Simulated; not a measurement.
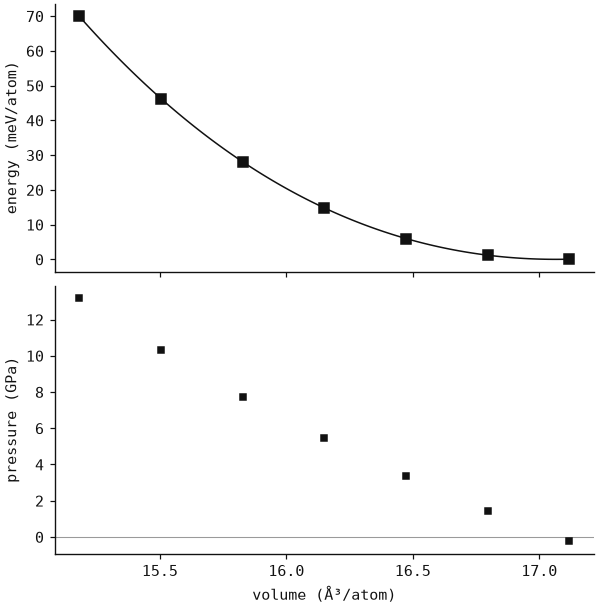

The picture above shows the energy and pressure against volume for ScF₃, space group Pm-3m (No. 221).

Starting cell:
```yaml
crystal:
  lattice:
    - [4.01245, 0.00000, 0.00000]
    - [0.00000, 4.01245, 0.00000]
    - [0.00000, 0.00000, 4.01245]
  atoms:
    - { symbol: Sc, position: [0.00000, 0.00000, 0.00000] }
    - { symbol: F, position: [0.00000, 0.00000, 0.50000] }
    - { symbol: F, position: [0.00000, 0.50000, 0.00000] }
    - { symbol: F, position: [0.50000, 0.00000, 0.00000] }
```

Method: plane-wave DFT, no spin polarisation; energies at scaled volumes of the given cell, shape and fractions fixed, counted from the fit's minimum, third-order Birch-Murnaghan fit. Level: BLYP.

k mesh 7×7×7; occupations Fermi–Dirac; smearing width 0.05 eV; potentials built-in PAW; wave cutoff 420 eV; density cutoff 1680 eV.

Q: What equilibrium volume and bulk modulus follow from the curve?

A: A third-order Birch–Murnaghan fit gives V0 = 17.07 Å³/atom, B0 = 87.8 GPa and B′ = 4.3.

Q: How does the pressure vary with volume?

A: It falls from 13.18 GPa at volume 15.18 Å³/atom to −0.25 GPa at 17.12 Å³/atom, and changes sign near 17.07 Å³/atom.

Keep in mind: the fit and the printed pressures may not fully agree, or the minimum may lie near the end of the range; the functional was run on potentials made for another functional.

Run time: the BLYP equation of state behind this (4 atoms in its input) needed 8.4 s on 2 threads of Arm Neoverse V1. The host was shared, and the program was a development build.
